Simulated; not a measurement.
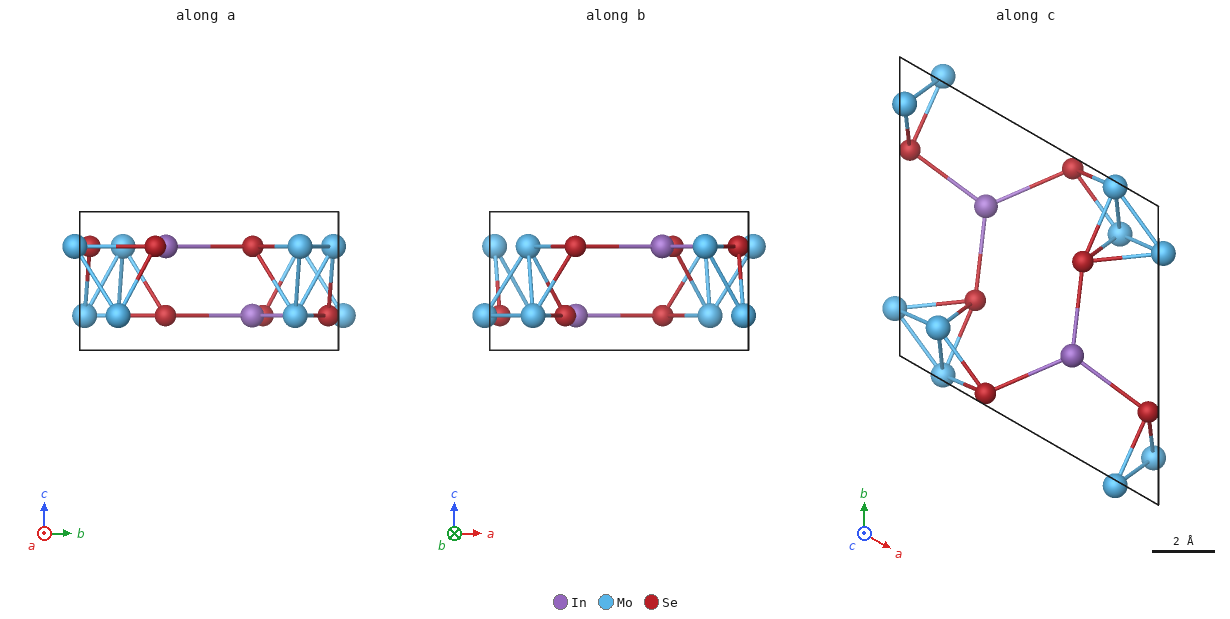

Shown here is a ball-and-stick view of the crystal, taken along the a axis, along the b axis and along the c axis. The lines enclose the conventional unit cell; boundary atoms appear with their images.

Pairs joined by sticks: In–Se up to 3.41 Å, Mo–Mo up to 2.83 Å, Mo–Se up to 3.32 Å (cut-off distances).

What is the chemical formula?

InMo3Se3. The cell holds 2 In, 6 Mo, 6 Se, counting shared atoms by their share.

Which of the Bravais lattices applies?

Primitive hexagonal.

What space-group symmetry does the structure have?

P6_3/m (No. 176), with In on 2c, Mo on 6h and Se on 6h.

How is In coordinated?

Each In has three Se in a trigonal planar arrangement at about 3.1 Å.

Describe the bonded network.

The bonds build a three-dimensional framework.

It goes back to a structure listed in the Materials Project. Earlier steps of the study may have refined or changed the cell and positions. It went into a calculation with the program.

Run time: the run behind this (14 atoms in its input) took 1.9 min (wall time) on one thread of Arm Neoverse V1. Command: `dft run input.yaml --threads 1 --pin off --max-ram 2560MiB --backend cpu --events-out ev --progress --plain --runs-dir out`. The host was shared with other jobs. The program was a development build.
